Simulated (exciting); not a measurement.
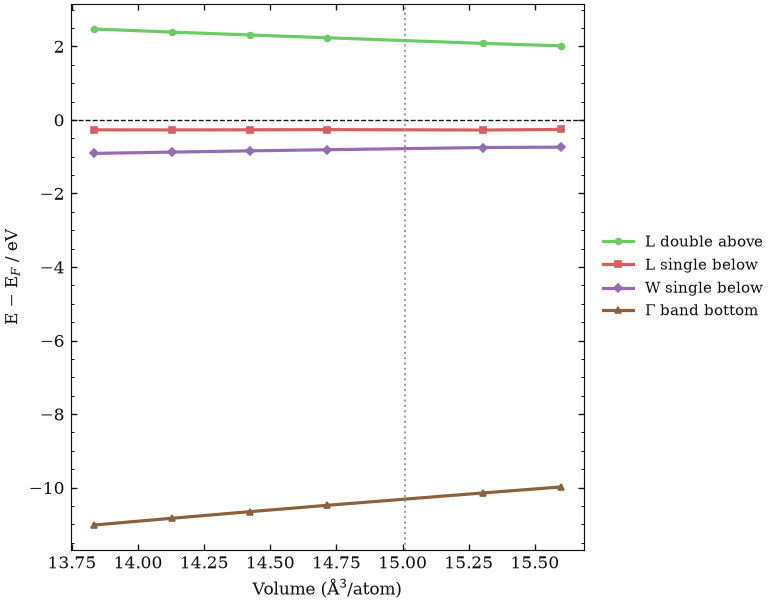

Levels at named k points against volume, from the Fermi level of each run. Each is named by its point, its degeneracy (spin aside) and its side of the Fermi level at the middle volume, where it is the nearest level on that side; the band bottom is the lowest valence level above the core-like shells. One run is left out (dotted line).

System: fcc Os, space group Fm-3m (No. 225), 1 atom in the primitive cell. The cell is scaled at fixed shape and fractional positions; at the middle volume, cubic a = 3.890 Å. Method: PBE, all-electron LAPW+lo, shipped species files, valence relativity iora*, no spin polarisation, no spin-orbit coupling, 12×12×12 k mesh, Fermi-Dirac smearing of 0.05 eV (exciting sodium).

| volume | L double above (eV) | L single below (eV) | W single below (eV) | Γ band bottom (eV) |
| --- | --- | --- | --- | --- |
| 13.83 Å³/atom | 2.47 | −0.27 | −0.91 | −11.02 |
| 14.13 Å³/atom | 2.39 | −0.27 | −0.88 | −10.84 |
| 14.42 Å³/atom | 2.31 | −0.27 | −0.84 | −10.65 |
| 14.72 Å³/atom | 2.23 | −0.26 | −0.81 | −10.48 |
| 15.30 Å³/atom | 2.08 | −0.27 | −0.75 | −10.14 |
| 15.60 Å³/atom | 2.02 | −0.26 | −0.74 | −9.98 |

Q: Estimate the levels at 15.01 Å³/atom.

A: Fits against the logarithm of the volume give +2.16 eV for L double above, −0.27 eV for L single below, −0.79 eV for W single below and −10.31 eV for Γ band bottom. The run gives +2.15, −0.29, −0.78 and −10.31 eV; the largest miss is 0.02 eV.

Q: How does the occupied bandwidth scale with volume?

A: The Fermi level lies 11.02 eV above the band bottom at the smallest volume and 9.98 eV at the largest, a power law of about V^−0.82.

Spin-orbit coupling is left out, which matters for Os. This isn't the form of Os at room conditions, which is hcp. The Fermi level is that of this mesh and smearing.

Wall time of the runs: PBE single point, 18 s; PBE equation of state (6 runs), 18 to 31 s each. They ran on one thread of Intel Xeon 6975P-C (Granite Rapids). Launch command: `OMP_NUM_THREADS=1 exciting_smp`. This isn't a like-for-like benchmark. The hosts were shared with other jobs.
